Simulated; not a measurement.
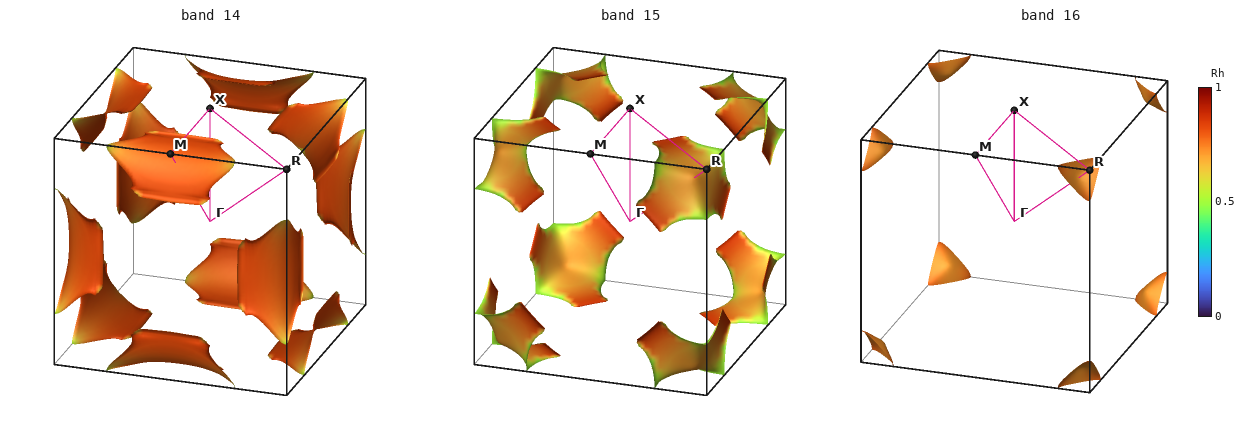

Fermi surface of YRh (space group Pm-3m, No. 221), coloured by the weight of the states on Rh (Voronoi cells).

The calculation used DFT PBEsol, scalar-relativistic, plane waves, PAW; levels and slopes on a dense k mesh at the converged density. No spin polarisation. The levels come from a k mesh of 34×34×34 points. The geometry was not relaxed.

### On which elements do the states at the Fermi level lie?

Band 14: Rh (78 %) and Y (22 %). Band 15: Rh (71 %) and Y (29 %). Band 16: Rh (73 %) and Y (27 %).

Spin-orbit coupling is left out; with Y and Rh it can split, shift or remove sheets.

Run time: the run behind this (2 atoms in its input) took 27 s on one thread of Arm Neoverse V2, with a peak memory of 0.66 GiB. The host was shared with other jobs. The program was a development build.
